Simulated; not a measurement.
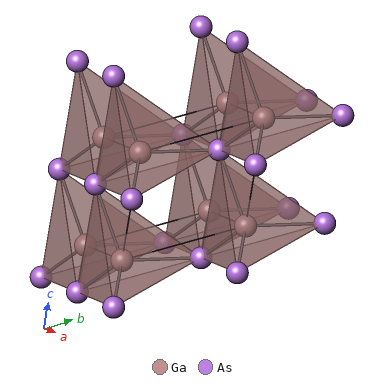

System: GaAs, space group F-43m (No. 216). The picture shows the cell.

Starting cell:
```yaml
crystal:
  lattice:
    - [0.00000, 2.83320, 2.83320]
    - [2.83320, 0.00000, 2.83320]
    - [2.83320, 2.83320, 0.00000]
  atoms:
    - { symbol: Ga, position: [0.00000, 0.00000, 0.00000] }
    - { symbol: As, position: [0.75000, 0.75000, 0.75000] }
```

How it was computed, with an electronic-structure code: all atoms of one element of a crystal moved along a line, all else fixed, by plane-wave density functional theory with PAW datasets, free energies less that of the undisturbed cell; scalar-relativistic. Level: r2SCAN, no spin polarisation.

- wave cutoff: 500 eV
- k mesh: 8×8×8
- occupations: Gaussian
- smearing width: 0.05 eV
- k shift: (0, 0, 0) (mesh steps)
- start: relaxed
- moved element: Ga
- direction: (0, 0, 1) (Cartesian unit vector)

The points at displacement −0.375, −0.125, 0.25 and 0.5 follow from computed ones by symmetry.

What does the calculation give for the energy change and force along the direction (sum over moved atoms) against displacement? The displacement takes the values −0.5000, −0.3750, −0.2500, −0.1250, 0.0000, 0.0625, 0.1250, 0.1875, 0.2500, 0.3125, 0.3750, 0.4375, 0.5000 Å.

The energy rises on both sides of the starting structure, which is therefore the lowest of these points. The energy change is 1.05 eV/cell at displacement −0.5000 Å and 1.05 eV/cell at 0.5000 Å; the lowest computed point is at displacement 0.0000 Å (0.00 eV/cell), and no other minimum shows. The force along the direction (sum over moved atoms) falls from 3.76 eV/Å at displacement −0.5000 Å to −3.76 eV/Å at 0.5000 Å, and changes sign near 0.00 Å. The harmonic force constant k (E = k x²/2 near the start) is 9.34 eV/Å².

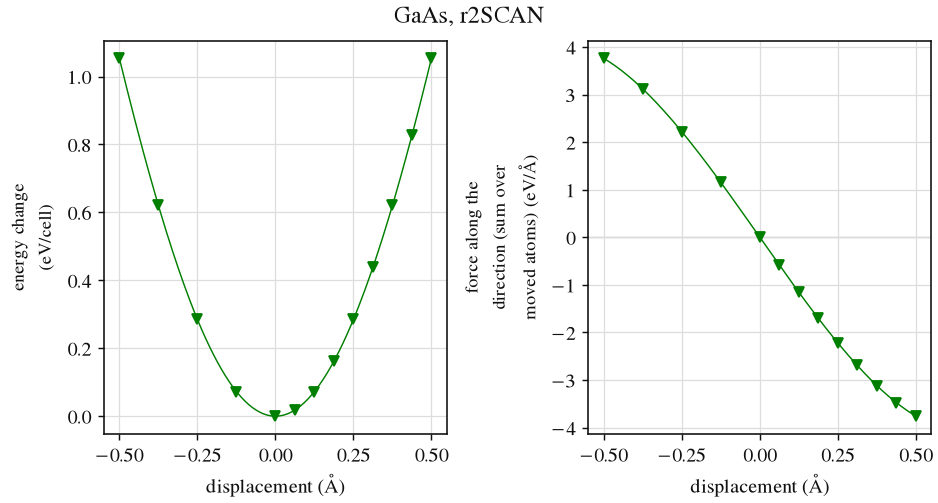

Caveats: gap closes along the scan on a mesh chosen for the insulator.

Time and hardware: 9 of the runs behind this (r2SCAN single point; inputs of 2 atoms) took 5.6 to 23 s of wall time each (median 16 s), on one thread of Arm Neoverse V1. Launch command: `dft run input.yaml --threads 1 --pin off --max-ram 2560MiB --backend cpu --events-out ev --progress --plain --runs-dir out`. The hosts were shared, and the program was a development build.
